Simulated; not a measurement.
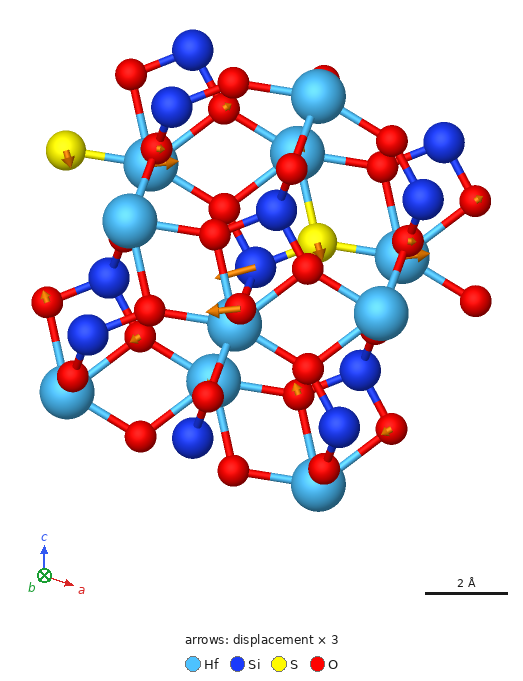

A relaxation of a defect cell of composition Hf6Si6SO23. The starting structure is drawn; orange arrows show the displacements, magnified 3 times.

Style: ball-and-stick. Shown: the atoms within 5.8 Å of the atom that moves most (axes of the cell of the calculation (origin shifted)), along the b axis.

Computed with an electronic-structure code, DFT PBEsol, scalar-relativistic, plane waves, PAW. Set-up: plane-wave cutoff 420 eV; k-point mesh 2 × 2 × 2; occupations gaussian; smearing width 0.02 eV; no spin polarisation; atoms relaxed in a fixed cell; force threshold 0.03 eV/Å; at most 40 steps.

Question: Describe the change and its energy.

Answer: The atom that moves furthest is a Si atom (0.35 Å roughly along [−3 0 −1]). By element the largest moves are Si 0.35 Å, O 0.29 Å, Hf 0.23 Å, S 0.15 Å. The lattice vectors keep their values. Near-neighbour distances that change, for instance: S–Si 1.630 → 1.972 Å, Hf–S 2.254 → 2.474 Å, Hf–O 2.114 → 1.941 Å, Hf–Hf 3.613 → 3.443 Å. Bond angles that change, for instance: Hf–O–Si 99.1° → 113.2°, Hf–S–Si 149.3° → 159.9°, Hf–O–Si 149.3° → 139.2°. After 6 geometry steps the energy has fallen by 4.368 eV per cell of the calculation. The largest force component goes from 17 to 0.0096 eV/Å. Cost: 51 s on 8 threads of Arm Neoverse V1, on a shared host, peak memory 2.2 GiB.

Limits of the set-up: the periodic images lie only 6.6 Å apart, so the values are limited by the cell's size.
